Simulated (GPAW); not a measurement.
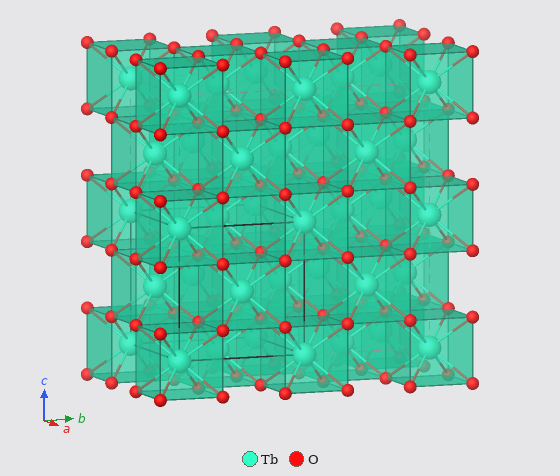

Polyhedra are drawn about Tb (bonds: O–Tb below 2.5 Å); other atoms are plain spheres.

The compound is TbO2 (space group Fm-3m, No. 225), taken as an entry of the Crystallography Open Database, as set up for an electronic-structure calculation.

> What figure surrounds each Tb atom, and what does it share with the other drawn polyhedra?

Tb: TbO8 cube, sharing edges with twelve neighbours.

> How do these polyhedra hang together as a whole?

They form a three-dimensional framework of edge-sharing cubes.

> How far apart are the centres of linked polyhedra?

Centre to centre across a shared edge: 3.69 Å.

Run time: a run of the PBE single point behind this (3 atoms in its input) took 89 s (wall time) on one thread of Intel Xeon Platinum 8488C (Sapphire Rapids). The host was shared with other jobs, which can slow a run.
